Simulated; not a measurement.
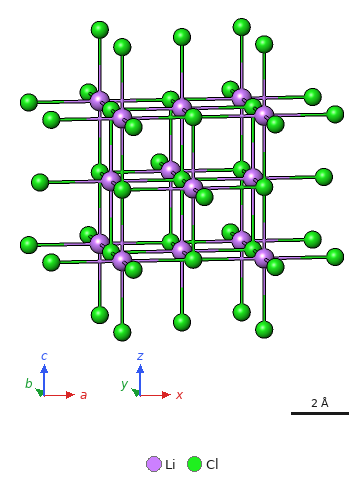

A scan of a crystal of LiCl (Fm-3m): the ratio of the cell's length along z to its lengths across, counted as 1 for the reference, is changed at fixed volume (a tetragonal or Bain path), with the atoms kept at their fractional coordinates. x, y and z are the Cartesian axes of the input. The picture shows the reference cell. The picture is a ball-and-stick view of the conventional cell (4 times the calculation's cell), seen along the b axis, with a slight tilt. Lengths and directions refer to the drawn axes.

These are results of an electronic-structure code, DFT PBE, scalar-relativistic, plane waves, PAW, not measurements. (plane-wave cutoff 420 eV; k-point mesh 8 × 8 × 8; occupations gaussian; smearing width 0.05 eV; no spin polarisation). Energies (free energies at the smearing named) are counted from the cell as listed in its source, which wasn't relaxed.

Input
```yaml
crystal:
  lattice:
    - [0.0, 2.56476, 2.56476]
    - [2.56476, 0.0, 2.56476]
    - [2.56476, 2.56476, 0.0]
  atoms:
    - { symbol: Li, position: [0.0, 0.0, 0.0] }
    - { symbol: Cl, position: [0.5, 0.5, 0.5] }
basis:
  ecutwfc: 420
kpoints:
  mp_grid: { grid: [8, 8, 8] }
hamiltonian:
  xc: pbe
scf:
  occupations: { method: gaussian, width: 0.05 }
output:
  forces: true
  stress: true
  eigenvalues: true
```

Run as
```bash
dft run input.yaml --threads 1 --pin off --max-ram 1228MiB --backend cpu --events-out ev --progress --plain --runs-dir out
```

> What energies does the calculation give (the relative ratio: 0.650, 0.707, 0.780, 0.850, 0.920, 0.960, 1.000, 1.050, 1.100, 1.200, 1.300, 1.414, 1.500)?

```tsv
axial ratio over its reference value	ΔE (meV/atom)
0.650	466
0.707	251
0.780	105
0.850	38
0.920	9
0.960	2
1.000	0
1.050	3
1.100	10
1.200	35
1.300	73
1.414	133
1.500	191
```

The lowest computed point lies at the relative ratio 1.00 (0 meV/atom). The end points stand at 466 meV/atom (0.65) and 191 meV/atom (1.50). The distortion takes the space group from Fm-3m to I4/mmm. At the relative ratio 1.50 the cell of the drawing goes a 5.130 → 4.481 Å, b 5.130 → 4.481 Å, c 5.130 → 6.722 Å.

The computed profile:

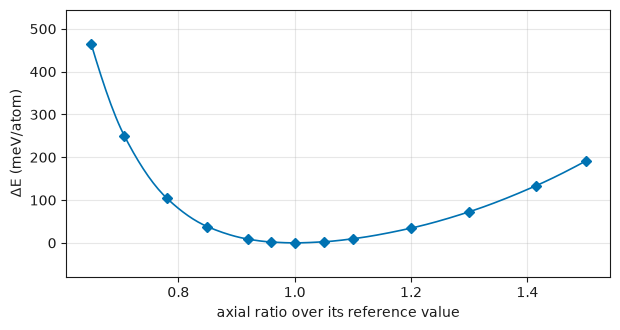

Time and hardware: 13 of the runs behind this (PBE single point; inputs of 2 atoms) took 0.6 to 1.8 s of wall time each (median 1.4 s), on one thread of Arm Neoverse V2 (where recorded). Some hosts were shared, and the program was a development build.
